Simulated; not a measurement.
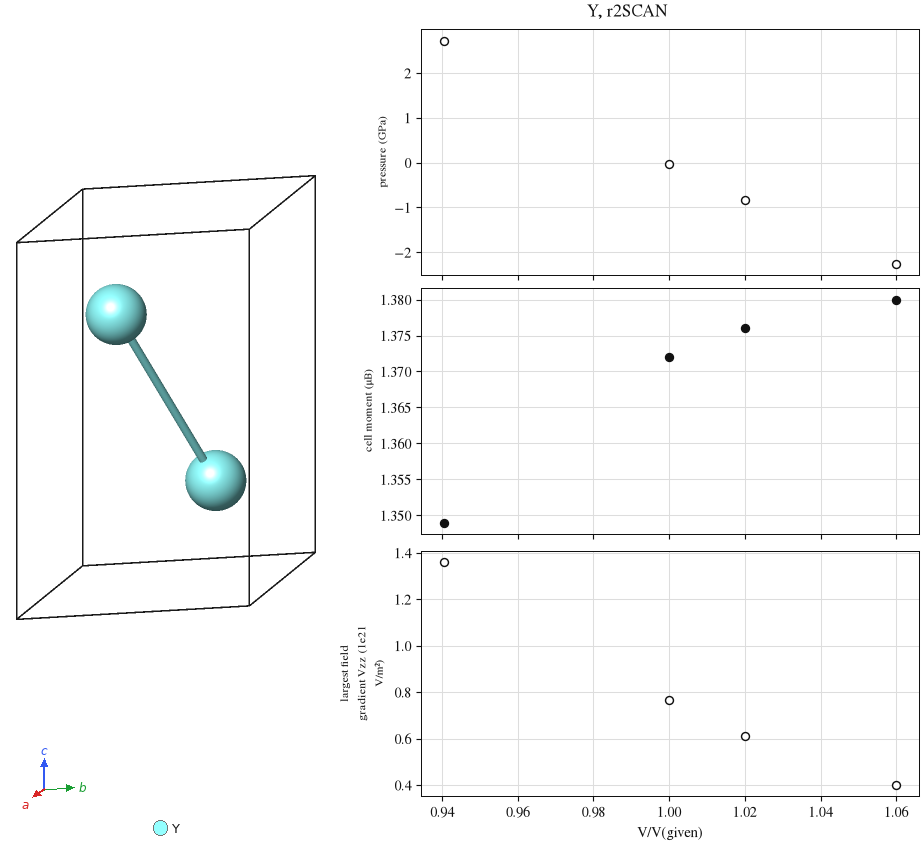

The plot gives the computed pressure, cell moment and largest field gradient Vzz against V/V(given) for Y, space group P6_3/mmc (No. 194). The conventional cell is drawn beside the plot.

Cell as given: a = 3.643 Å, b = 3.643 Å, c = 5.879 Å, α = 90.00°, β = 90.00°, γ = 120.00°; 2 atoms.

How it was computed, with an electronic-structure code: periodic Kohn-Sham DFT of a crystal at fixed atoms, scaled to the stated factor times the given cell; pressure positive in compression. Level: r2SCAN, collinear spin. The state reached is ferromagnetic.

```tsv
setting	value
method	frozen-core PAW
relativity	scalar
k mesh	13×13×7
occupations	Fermi–Dirac
smearing width	0.05 eV
wave cutoff	500 eV
PAW set	soft_2
```

V(given) is 33.78 Å³/atom.

The point at V/V(given) 0.980 is left out of the plot. What does the calculation give there?

```tsv
V/V(given)	pressure (GPa)	cell moment (μB)	largest field gradient Vzz (1e21 V/m²)
0.980	0.816	1.365	0.955
```

Keep in mind: PAW files made with PBE; no gap: field gradients move with the k mesh; the atomic fractions, and in a volume scan the shape, are frozen while scaling, which makes layered, chain and framework solids too stiff.

Timing: 5 timed runs behind this (inputs of 2 atoms) took 27 to 52 s of wall time each (median 32 s), on one thread (processor not recorded). The program was a development build.
